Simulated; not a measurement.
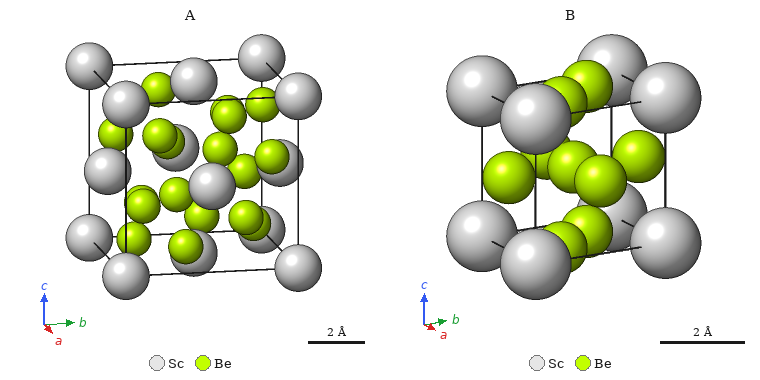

Two structures of ScBe$_{5}$, each relaxed to rest (conventional cells in solid outline, small ones repeated, not to one scale). Method: DFT PBE, scalar-relativistic, plane waves, PAW, without spin polarisation.

Which two forms are compared?

A: 24 atoms a cell on a face-centred cubic lattice, F-43m. B: CaCu₅ type, P6/mmm.

Which is the more stable form at this level of theory?

B is lower, by 288 meV/atom at this level of theory (energies at zero smearing). Volumes: A 10.7, B 10.4 Å³/atom.

One or both may be structure types tried for this composition rather than known phases.

Timing: of two timed runs behind this (PBE cell relaxation), the shorter took 15 s of wall time and the longer 30 s, on one thread of Arm Neoverse V2 or Intel Xeon Platinum 8375C (Ice Lake). Shared hosts; development build.
